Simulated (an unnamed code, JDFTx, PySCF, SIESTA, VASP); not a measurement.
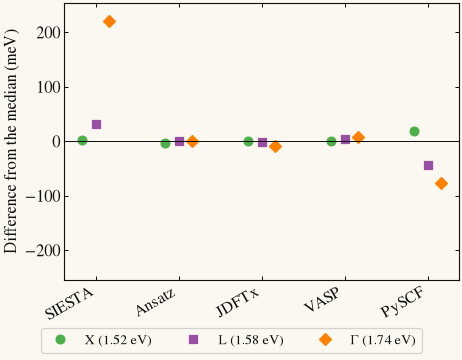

Lowest conduction level at each named k point, counted from the valence-band top at Γ, for zincblende GaP, space group F-43m (No. 216), 2 atoms in the primitive cell; cubic a = 5.451 Å. Five programs ran PBEsol (no spin polarisation, no spin-orbit coupling) on the same cell and 8×8×8 k mesh. The plot shows each result less the median of the plane-wave runs, which the legend gives.

### What spread should one expect between these programs?

The plane-wave programs (unnamed code, JDFTx and VASP) agree within 17 meV at these points. SIESTA departs by up to +221 meV (at Γ) and PySCF departs by up to −76 meV (at Γ).

```
program         kind  valence electrons  X (eV)  L (eV)  Γ (eV)
 SIESTA  local basis                 18   1.519   1.613   1.965
 unnamed  plane waves                 18   1.514   1.582   1.744
  JDFTx  plane waves                 18   1.518   1.580   1.735
   VASP  plane waves                 18   1.517   1.586   1.751
  PySCF  local basis                 18   1.535   1.538   1.668
```

Settings. PseudoDojo 0.4 standard (PBEsol files), Fermi-Dirac smearing of 0.05 eV (SIESTA). Unnamed-code PAW, 420 eV cutoff, fixed occupations (unnamed code). PseudoDojo-SR-PBEsol-0.4.1-standard, 1088 eV cutoff, Fermi-Dirac smearing of 0.05 eV (JDFTx). VASP PAW PBE potentials, release 64 (Ga_d, P), 520 eV cutoff, Fermi-Dirac smearing of 0.05 eV (VASP 6.6.1). DZVP-MOLOPT-SR/GTH-PBE (potentials made for PBE), 8×8×8 k mesh in the self-consistent step, Fermi-Dirac smearing of 0.05 eV (PySCF 2.14.0).

Measured GaP has its conduction bottom near X; the order of its valleys hangs on the functional and the volume. LDA, GGA and most meta-GGA functionals understate gaps. The unnamed code and VASP: the PAW data sets were made with another functional. SIESTA and PySCF: the basis of atomic orbitals isn't converged, which shifts gaps and empty levels. PySCF: the potentials were made for another functional.

Cost of the runs:

|  | unnamed code | JDFTx | VASP | SIESTA | PySCF |
| --- | --- | --- | --- | --- | --- |
| wall time | 23 s | – | – | – | – |
| run on | 2 threads | 1 thread | 1 core | 1 thread | 4 threads |
| processor | Arm Neoverse V1 | Arm Neoverse V1 | Intel Xeon Platinum 8375C (Ice Lake) | Intel Xeon Platinum 8488C (Sapphire Rapids) | Arm Neoverse V1 |
| launch command | `dft run input.yaml --threads 2 --pin off --max-ram 5632MiB --backend cpu --events-out ev --progress --plain --runs-dir out` | `jdftx -c 1 -i GaP.in -o GaP.out` | `mpirun -np 1 vasp_std > vasp.out` | `siesta GaP.fdf > GaP.out 2>&1` | `OMP_NUM_THREADS=4 python -u run.py > log` |

Each time is that of a single run on a shared host, so it is rough. A run may also have computed things that aren't shown. The unnamed code was a development build.
